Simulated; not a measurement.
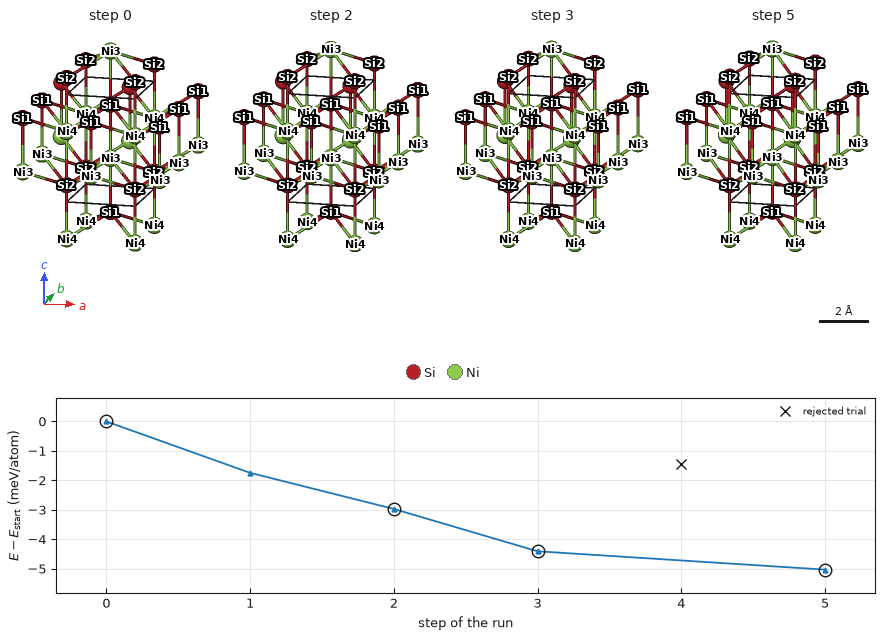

Frames of a relaxation of a crystal of SiNi (set up in Pmmn), marked on the history of the run. Style: ball-and-stick. Shown: the cell of the calculation, slightly off an axis.

Case: volume × 0.91, shape and atoms relaxed.

Method: DFT PBE, scalar-relativistic, plane waves, PAW.

Input
```yaml
crystal:
  lattice:
    - [2.9369627963, 0.0, 0.0]
    - [0.0, 3.1677465424, 0.0]
    - [0.0, 0.0, 4.5856587475]
  atoms:
    - { symbol: Si, position: [0.5, 0.5, 0.8439481022] }
    - { symbol: Si, position: [0.0, 0.0, 0.1560518978] }
    - { symbol: Ni, position: [0.5, 0.5, 0.3433149092] }
    - { symbol: Ni, position: [0.0, 0.0, 0.6566850908] }
basis:
  ecutwfc: 420
kpoints:
  mp_grid: { grid: [14, 12, 10] }
hamiltonian:
  xc: pbe
scf:
  occupations: { method: gaussian, width: 0.1 }
output:
  forces: true
  stress: true
  eigenvalues: true
relax:
  adjacent_minimum: "off"
  f_tol: 0.01
  max_steps: 30
  cell: { stress_tol: 0.1, fix: [volume] }
```

Launched with:
```bash
dft run input.yaml --threads 1 --pin off --max-ram 2560MiB --backend cpu --events-out ev --progress --plain --runs-dir out
```

**Describe the path.**

The run was cut off at its time limit before the relaxation converged, so the last structure is only a point on the way. Over 4 accepted moves (5 points after the start) the energy falls by 5.0 meV per atom. The largest force component goes from 0.19 to 0.018 eV/Å. The pressure goes from 20.64 to 18.63 GPa. The line search rejected the trial step at point 4 of the run, counted from 0. The largest moves relative to the cell, 0.009 Å, are those of Ni3 and Ni4. Ni4 goes along −c. Largest moves by element: Ni 0.009 Å, Si 0.005 Å. The drawn cell changes at constant volume: a 2.937 → 2.823 Å (−3.9 %), b 3.168 → 3.260 Å (+2.9 %), c 4.586 → 4.635 Å (+1.1 %). Among the contacts that change: Si1–Ni3 2.290 → 2.318 Å, Si1–Ni4 2.324 → 2.330 Å. Among the angles between lasting bonds that change: Ni4–Si1–Ni4 78.4° → 74.6°, Si2–Ni3–Si2 78.4° → 74.6°, Si2–Ni3–Si2 85.9° → 88.8°. The space group stays Pmmn (No. 59). From step 0 to 2: energy −3.0 meV per atom. From step 2 to 3: energy −1.4 meV per atom. From step 3 to 5: energy −0.6 meV per atom.

Time and hardware: the PBE fixed-volume relaxation behind this (4 atoms in its input) was stopped at its time limit after 3 min of wall time on one thread (processor not recorded). The program was a development build.
